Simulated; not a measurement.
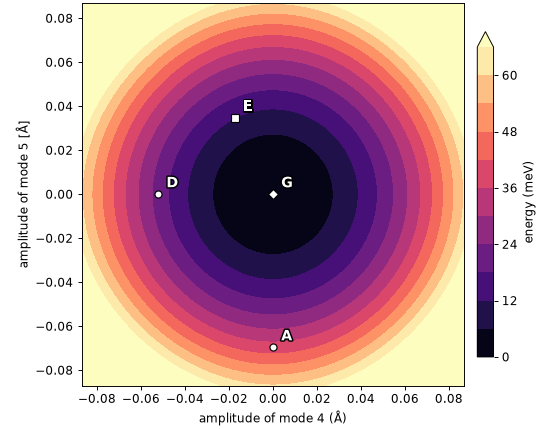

InPd (Pm-3m, No. 221; 2 atoms in the cell). The energy is mapped over two normal modes frozen in (zone-centre modes of the 2-atom cell of this scan). Coordinates scanned: (1) amplitude of mode 4 (145 cm⁻¹), largest displacement; (2) amplitude of mode 5 (145 cm⁻¹), largest displacement. Nothing is relaxed (the cell and all other modes fixed). The grid has 11 × 11 points; 21 points were computed and 100 follow by symmetry. Points are written as (first, second). Energies: meV per cell, counted from the lowest grid point. The calculation used DFT PBEsol, scalar-relativistic, plane waves, PAW. Settings: cutoff 420 eV, k-mesh 14×14×14, gaussian smearing 0.15 eV, no spin polarisation.

Drawn: filled contours, one colour for all values above the top of the scale, lettered points. Between grid points the surface is interpolated.

> Is E the lowest point of the computed grid?

No. E lies 12 meV above the lowest grid point, which is at (0.000 Å, 0.000 Å).

> What kind of point is each of A, D, E, G: minimum, saddle, maximum or slope?

A: on a slope; D: on a slope; E: on a slope; G: minimum. (In these two coordinates alone; a stationary point may lie a little off the grid point.)

Run time: the run behind this (2 atoms in its input) took 3.3 min on one thread of AMD EPYC 9R45 (Zen 5). Launch command: `dft run input.yaml --threads 1 --pin off --max-ram 2048MiB --backend cpu --events-out ev --progress --plain --runs-dir out`. The host was shared, so the time is rough. The program was a development build.
